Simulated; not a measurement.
The calculation's input:

```
crystal:
  lattice:
    - [4.208933, 0.0, 0.0]
    - [0.0, 4.208933, 0.0]
    - [0.0, 0.0, 4.208933]
  atoms:
    - { symbol: Pb, position: [0.5, 0.5, 0.5] }
    - { symbol: Zr, position: [0.0, 0.0, 0.0] }
    - { symbol: O, position: [0.0, 0.5, 0.0] }
    - { symbol: O, position: [0.0, 0.0, 0.5] }
    - { symbol: O, position: [0.5, 0.0, 0.0] }
hamiltonian:
  xc: r2scan
  pseudopotentials: { kind: paw }
  dispersion: d4
kpoints:
  mp_grid: { grid: [6, 6, 6] }
scf:
  occupations: { method: fermi_dirac, width: 0.05 }
output:
  forces: true
  stress: true
  eigenvalues: true
  write_density: true
  write_potential: true
  elf: true
  volumetric_format: npy
relax:
  f_tol: 0.01
  max_steps: 40
  cell: { stress_tol: 0.05 }
```

Command:

```sh
dft run input.yaml --threads 2 --pin off --max-ram 5632MiB --backend cpu --events-out ev --progress --plain --runs-dir out
```

Below, planes, directions and counts refer to the conventional cell (a = 4.15 Å, b = 4.15 Å, c = 4.15 Å, α = 90.00°, β = 90.00°, γ = 90.00°).

The fields are those of the run's last geometry, not of the input's.

Space group Pm-3m; a structure from a database of computed crystals, not necessarily the ambient phase.

These are results of Kohn-Sham DFT of a periodic cell, r2SCAN with D4, built-in PAW, not measurements.

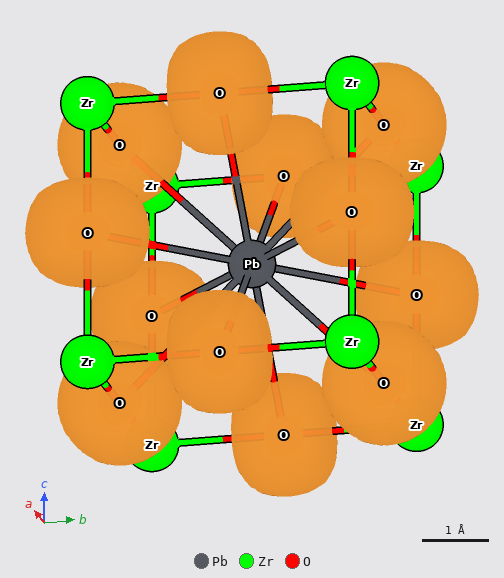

ZrPbO$_{3}$. Isosurface of the electron localisation function at 0.65 (orange), seen at an oblique angle. Only the valence region is drawn (cores and ρ < 0.01 e/Å³ removed). Sticks mark near contacts.

In a PAW calculation such maps are meaningful between the atoms, not at the nuclei.

Question: Describe the localisation domains.

Answer: At this value the surface marks out three regions wrapped around O (the valence shell of each), counted in one cell of 5 atoms. Regions shared between cells count once.

Values along the shortest contacts:
Zr–O (2.08 Å): the ELF peaks at about 0.85 in the valence shell of O, 0.6 Å from its nucleus, and drops to about 0.20 between the two atoms; no shared electron pair shows on this line. Pb–O (2.94 Å): the ELF is about 0.10 at the midpoint: no localised pair shows between them.

Question: Metal or insulator at this level of theory?

Answer: It is gapped, with a Kohn–Sham gap of 2.9 eV on the k-point mesh, an upper bound to the gap of this method.

Run time: the r2SCAN+D4 cell relaxation behind this (5 atoms in its input) took 19 s of wall time on 2 threads of Arm Neoverse V1, with a peak memory of 0.54 GiB. The host was shared, so the time is rough. The program was a development build.
